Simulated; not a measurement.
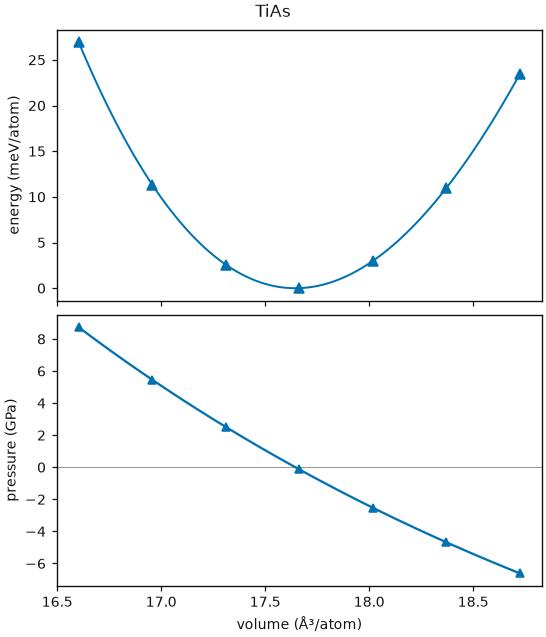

Plotted: energy and pressure against volume for TiAs, space group P6_3/mmc (No. 194).

Starting cell:
```
CELL_PARAMETERS angstrom
3.68019 0.00000 0.00000
-1.84009 3.18714 0.00000
0.00000 0.00000 6.02367
ATOMIC_POSITIONS crystal
As 0.33333 0.66667 0.25000
As 0.66667 0.33333 0.75000
Ti 0.00000 0.00000 0.00000
Ti 0.00000 0.00000 0.50000
```

Calculation: plane-wave DFT, no spin polarisation; energies at scaled volumes of the given cell, shape and fractions fixed, counted from the fit's minimum, third-order Birch-Murnaghan fit. Level: r2SCAN.

| setting | value |
| --- | --- |
| k mesh | 8×8×5 |
| occupations | Fermi–Dirac |
| smearing width | 0.05 eV |
| potentials | built-in PAW |
| wave cutoff | 500 eV |
| density cutoff | 2000 eV |

### Give the fitted equation-of-state parameters.

A third-order Birch–Murnaghan fit gives V0 = 17.64 Å³/atom, B0 = 126 GPa and B′ = 4.2.

### Read off the course of the pressure.

It falls from 8.73 GPa at volume 16.60 Å³/atom to −6.61 GPa at 18.72 Å³/atom, and changes sign near 17.65 Å³/atom.

Limits of the calculation: the atomic fractions, and in a volume scan the shape, are frozen while scaling, which makes layered, chain and framework solids too stiff.

Cost: the r2SCAN equation of state behind this (4 atoms in its input) took 44 s (wall time) on 2 threads of Intel Xeon Platinum 8259CL (Skylake/Cascade Lake). The host was shared with other jobs. The program was a development build.
